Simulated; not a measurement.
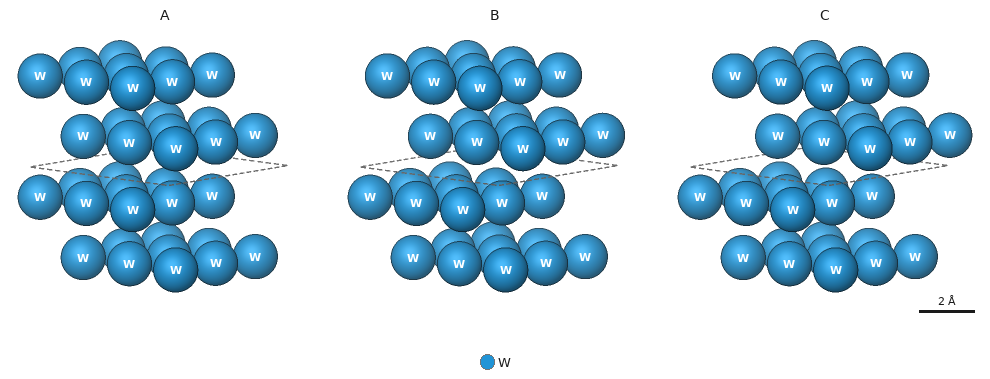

Frames of a one-coordinate scan of a crystal of W (Im-3m). Style: spheres-only. Shown: the layers on both sides of the dashed plane, from the side, nearly along that plane.

These are results of an electronic-structure code, DFT PBE, scalar-relativistic, plane waves, PAW, not measurements. (plane-wave cutoff 420 eV; k-point mesh 22 × 22 × 7; occupations gaussian; smearing width 0.15 eV; no spin polarisation). Energies (free energies at the smearing named) are counted from the relaxed crystal.

Q: What is being scanned?

A: The crystal above a cut along the (0 1 1) plane of the conventional cell (between a plane of W below and one of W above, 2.25 Å apart) is slid rigidly by fractions of an in-plane lattice vector 3.18 Å long (a generalised stacking fault). In the frames the slip is 0.00 (A), 0.20 (B), 0.40 (C). One cut stands in each cell, which starts 9.0 Å high; nothing is relaxed, and the dashed outline marks the cut. Their energies are 0 mJ/m², 1405 mJ/m², 4596 mJ/m².

Cost: 6 of the runs behind this (PBE single point; inputs of 4 atoms) took 24 to 35 s of wall time each (median 30 s), on 2 threads of AMD EPYC 7R32 (Zen 2). The hosts were shared with other jobs. The program was a development build.
